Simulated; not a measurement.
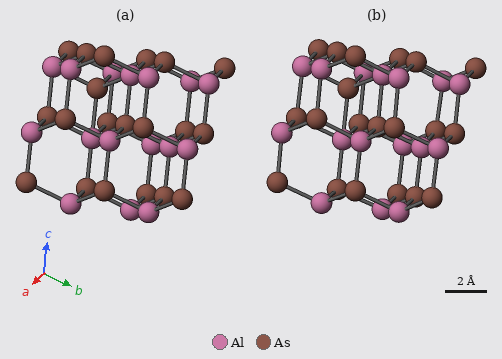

The structure of a defect cell of composition Al16As17 before (left) and after (right) a relaxation, at one scale.

A ball-and-stick model of the atoms within 5.8 Å of the atom that moves most (axes of the cell of the calculation), seen slightly off an axis.

Case: As interstitial, charge +0, atoms relaxed at the host's cell.

All numbers below come from DFT PBE, scalar-relativistic, plane waves, PAW. Set-up: plane-wave cutoff 420 eV; k-point mesh 2 × 2 × 2; occupations gaussian; smearing width 0.01 eV; mesh shifted by (0.5, 0.5, 0.5); collinear spin; atoms relaxed in a fixed cell; force threshold 0.025 eV/Å; at most 45 steps.

Q: Summarise the run.

A: After 2 geometry steps the energy has fallen by 0.511 eV per cell of the calculation. The largest force component goes from 1 to 0.013 eV/Å. The largest moves, 0.12 Å, are those of As atoms. Largest moves by element: As 0.12 Å, Al 0.06 Å. The cell stays as it was. Near-neighbour distances that change, for instance: Al–As 2.480 → 2.570 Å, Al–As 2.480 → 2.541 Å, Al–As 2.480 → 2.454 Å. Bond angles that change, for instance: Al–As–Al 109.5° → 112.7°, Al–As–Al 109.5° → 107.3°, Al–As–Al 109.5° → 111.5°.

Run time: a run of the PBE relaxation behind this (33 atoms in its input) took 45 s (wall time) on 4 threads of AMD EPYC 9R14 (Zen 4), with a peak memory of 2.8 GiB. Launch command: `dft run input.yaml --threads 4 --pin off --max-ram 6144MiB --backend cpu --events-out ev --progress --plain --runs-dir out`. The machine was shared with other jobs. The program was a development build.
